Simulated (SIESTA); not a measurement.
# Energy of NaGdS₂ along an even scaling of the cell

System: NaGdS₂ (R-3m, 4 atoms in the cell).
Method: Kohn-Sham DFT of a periodic cell, PBEsol, PseudoDojo 0.4 standard with PseudoDojo 3+ lanthanides (4f in the core), converted to PSML, spin-polarised (SIESTA 5.4.2).

The 5 runs differ only in the geometry, by an even scaling of the cell at fixed fractional positions. The structure derives from an entry of the Crystallography Open Database.

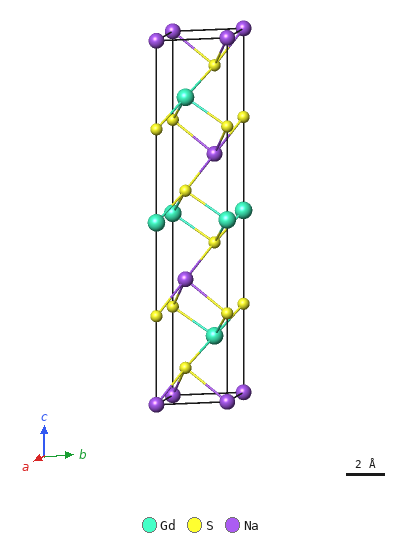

Figure 1. The structure of run 3 (ball-and-stick view of the cell 3 times as large as that of the calculation, set on its symmetry axes, seen slightly off an axis). An atom can appear more than once, as a periodic image.

**Input of run 3**
```
SystemName                      NaGdS2
SystemLabel                     NaGdS2
NumberOfSpecies                 3
NumberOfAtoms                   4
%block ChemicalSpeciesLabel
  1  64 Gd
  2  16 S
  3  11 Na
%endblock ChemicalSpeciesLabel

LatticeConstant                 1.0 Ang
%block LatticeVectors
     1.9934304666     1.1509076165     6.5815288614
    -1.9934304666     1.1509076165     6.5815288614
     0.0000000000    -2.3018152331     6.5815288614
%endblock LatticeVectors
AtomicCoordinatesFormat         Fractional
%block AtomicCoordinatesAndAtomicSpecies
     0.5000000000     0.5000000000     0.5000000000  1  Gd
     0.7566800000     0.7566800000     0.7566800000  2  S
     0.2433200000     0.2433200000     0.2433200000  2  S
     0.0000000000     0.0000000000     0.0000000000  3  Na
%endblock AtomicCoordinatesAndAtomicSpecies

%block kgrid.MonkhorstPack
    6   0   0  0.0
    0   6   0  0.0
    0   0   6  0.0
%endblock kgrid.MonkhorstPack
XC.Functional                   GGA
XC.Authors                      PBEsol
PAO.BasisSize                   DZP
PAO.EnergyShift                 0.003 Ry
Mesh.Cutoff                     800 Ry
Spin                            polarized
%block DM.InitSpin
    1   7.000
    2   0.000
    3   0.000
    4   0.000
%endblock DM.InitSpin
OccupationFunction              FD
ElectronicTemperature           0.05 eV
MaxSCFIterations                200
SCF.MustConverge                false
SCF.Mixer.Method                Pulay
SCF.Mixer.Weight                0.1
SCF.Mixer.History               10
SCF.DM.Tolerance                5.0e-05
SCF.H.Tolerance                 1.0e-03 eV
WriteForces                     true
Charge.Mulliken                 end
%block SyntheticAtoms
  1
  6 6 5 5
  2.0 0.0 1.0 0.0
%endblock SyntheticAtoms
%block PAO.Basis
  Gd 5
  n=5 0 2
    3.707 0.000
  n=6 0 2
    9.095 0.000
  n=5 1 2
    4.440 0.000
  n=6 1 1
    9.095
  n=5 2 2
    8.463 0.000
  Na 4
  n=2 0 2
    2.925 0.000
  n=3 0 2
    9.500 0.000
  n=2 1 2
    3.442 0.000
  n=3 1 1
    9.500
%endblock PAO.Basis
```

Command:
```bash
siesta < NaGdS2.fdf > NaGdS2.out 2>&1
```

Lattice vectors (Å) and fractional positions of run 3:
```
   1.993430    1.150908    6.581529
  -1.993430    1.150908    6.581529
   0.000000   -2.301815    6.581529
Gd  0.500000  0.500000  0.500000
S   0.756680  0.756680  0.756680
S   0.243320  0.243320  0.243320
Na  0.000000  0.000000  0.000000
```

Run 2 differs from it as follows:
```diff
-     1.9934304666     1.1509076165     6.5815288614
-    -1.9934304666     1.1509076165     6.5815288614
-     0.0000000000    -2.3018152331     6.5815288614
+     1.9797764048     1.1430244402     6.5364484818
+    -1.9797764048     1.1430244402     6.5364484818
+     0.0000000000    -2.2860488805     6.5364484818
```

**Results, with one run withheld**

| run | volume per atom (Å³) | free energy per atom, from the lowest run given (meV) | pressure (GPa) | gap on the mesh (eV) |
| --- | --- | --- | --- | --- |
| 1 | 21.725 | 10.22 | 3.38 | 1.90 |
| 2 | 22.187 | ? | ? | ? |
| 3 | 22.650 | 0.00 | 0.27 | 1.97 |
| 4 | 23.112 | 1.16 | −1.05 | 2.00 |
| 5 | 23.574 | 5.94 | −2.23 | 2.03 |

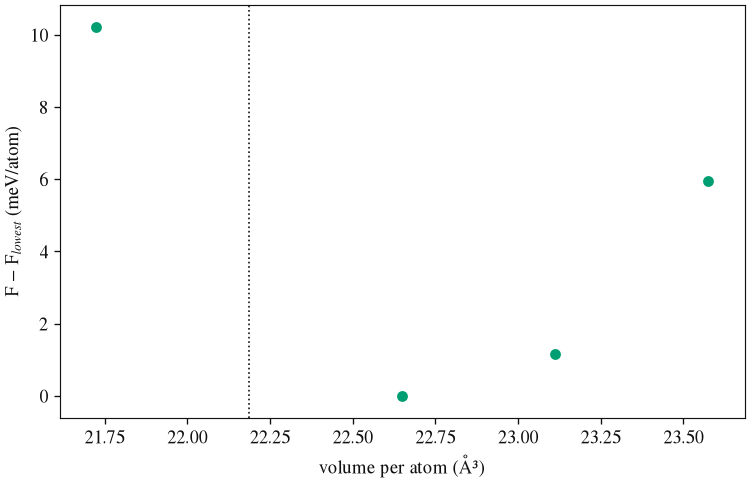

Figure 2. Free energy per atom of the runs given; the dotted line marks run 2.

Estimate the energy of run 2 from the others.

A quadratic polynomial in V^(−2/3) (the Birch–Murnaghan form), fitted to the 4 runs given, misses them by under 0.01 meV per atom. With x = V^(−2/3) − 0.12456 Å⁻², it reads F = −0.074748 − 28.067 x + 6.9175e+05 x² (meV per atom). At run 2 it gives 2.88 meV per atom, and the run itself gives 2.87. The slope of the fit gives a pressure −dF/dV of 1.74 GPa there, and the run prints 1.75 GPa. The fit has its minimum at 22.742 Å³ per atom, where V d²F/dV² gives 67.2 GPa. Cell shape and fractional positions are held, so this is the stiffness under even scaling; the relaxed bulk modulus wasn't computed. The gap on the mesh goes, without turning, from 1.90 eV in run 1 to 2.03 eV in run 5; run 2 has 1.94 eV. These are gaps of this functional on this mesh, which can miss the band edges; they aren't the measured gap.

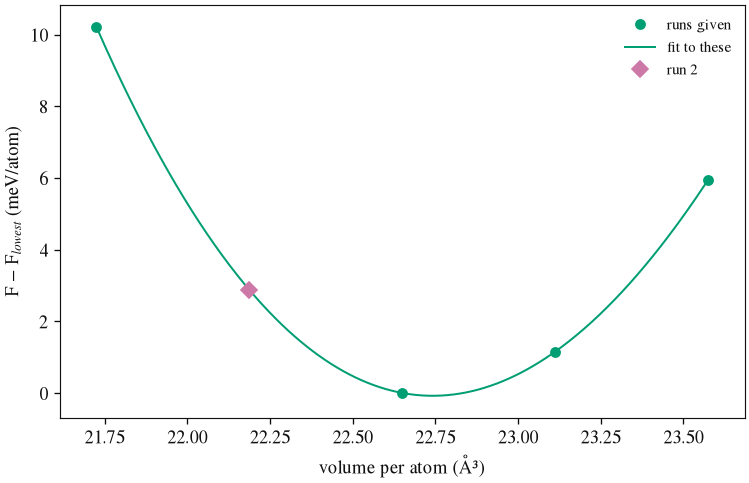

Figure 3. The fit and the withheld run.

**Some lines of the output (run 2)**
```
[...]
outcell: Cell volume (Ang**3)        :     88.7493
stepf: Fermi-Dirac step function
siesta: Etot    =     -2976.180786
siesta: FreeEng =     -2976.180786
        iscf     Eharris(eV)        E_KS(eV)     FreeEng(eV)     dDmax    Ef(eV) dHmax(eV)
siesta: E_KS(eV) =            -2977.4356
siesta: E_KS - E_eggbox =     -2977.4356
siesta: Etot    =     -2977.435610
siesta: FreeEng =     -2977.435610
siesta:         Fermi =      -5.561824
siesta: Cell volume =         88.749263 Ang**3
    Orbital volume contribution        =           4.930731 eV
```

Notes on the run: xc_check: WARNING: Pseudopotential generated with GGA PBE functional. Points of doubt noted for this run: mulliken charges of long orbitals; trivalent lanthanide file without f moment. With a small basis of atomic orbitals these values can differ much from converged plane-wave results.

Cost: 5 timed runs behind this (PBEsol single point; inputs of 4 atoms) needed 9.7 to 11 min of wall time each (median 10 min), on one thread of Arm Neoverse V1. The hosts were shared with other jobs, which can slow a run.
